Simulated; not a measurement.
System: KF, space group Pm-3m (No. 221).

Starting cell:
```
K F
1.0
     3.25895    0.00000    0.00000
     0.00000    3.25895    0.00000
     0.00000    0.00000    3.25895
K F
1 1
Cartesian
  0.0000 0.0000 0.0000
  1.6295 1.6295 1.6295
```

Computed with an electronic-structure code: periodic Kohn-Sham DFT of a crystal at fixed atoms, scaled to the stated factor times the given cell; pressure positive in compression. Level: LDA.

- method: frozen-core PAW
- relativity: scalar
- k mesh: 9×9×9
- occupations: Fermi–Dirac
- smearing width: 0.02 eV
- wave cutoff: 420 eV
- PAW set: soft_2

V(given) is 17.31 Å³/atom.

What does the calculation give for the pressure against V/V(given)? The V/V(given) takes the values 0.96, 0.98, 1.00, 1.02, 1.04.

The pressure falls from −4.808 GPa at V/V(given) 0.96 to −6.445 GPa at 1.04.

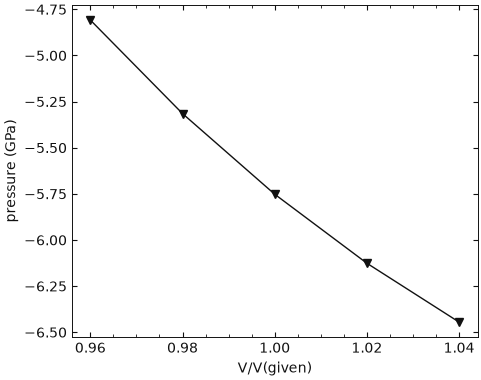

Note: PAW files made with PBE; the volumes run don't bracket the minimum of the energy, so any equilibrium value is extrapolated.

Cost: 5 timed runs behind this (inputs of 2 atoms) needed 1.8 to 7 s of wall time each (median 1.8 s), on one thread (processor not recorded). The program was a development build.
